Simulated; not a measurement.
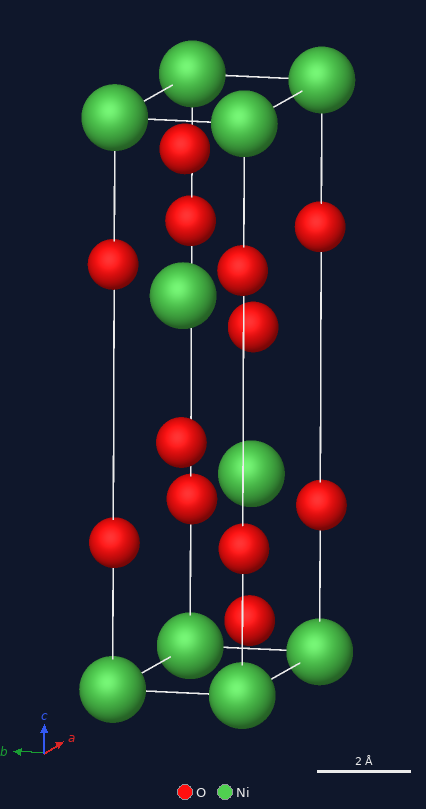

Drawn in the spheres-only manner and seen from a general direction. The parallelepiped is the drawn cell (a repeat of the simulation cell). Cell: a = 2.815 Å, b = 2.815 Å, c = 13.576 Å, α = 90.20°, β = 89.80°, γ = 120.01°.

Explain the picture.

- Chemical formula NiO2.
- Strictly the space group is C2/m (No. 12, within 0.01 Å). It is a distorted form of a rhombohedral (trigonal R) structure, space group R-3m (No. 166) within 0.25 Å: cadmium chloride (CdCl₂) type.
- Cell content 3 Ni, 6 O; Z = 3.
- O bonds to three Ni in a trigonal pyramidal arrangement at about 1.9 Å. Around each Ni lie six O in an octahedral arrangement at about 1.9 Å.

The cell started as a structure as deposited in the Crystallography Open Database. Earlier steps of the study, as a rule a relaxation of our own, may have changed the cell and positions, so they can lie some per cent off the listed ones. An electronic-structure calculation with the program was run on it.

At this level of theory the run's own cell isn't at rest (stretched, at -17 GPa and force components up to 2.1 eV/Å), so its distances can differ from those at equilibrium, the more so the softer the solid.

Run time: the PBEsol single point behind this (3 atoms in its input) needed 5.4 s (wall time) on one thread of Intel Xeon at 2.5 GHz (Skylake/Cascade Lake), with a peak memory of 0.33 GiB. The command was `dft run input.yaml --threads 1 --pin off --max-ram 2560MiB --backend cpu --events-out ev --progress --plain --runs-dir out`. The host was shared, so the time is rough. The program was a development build.
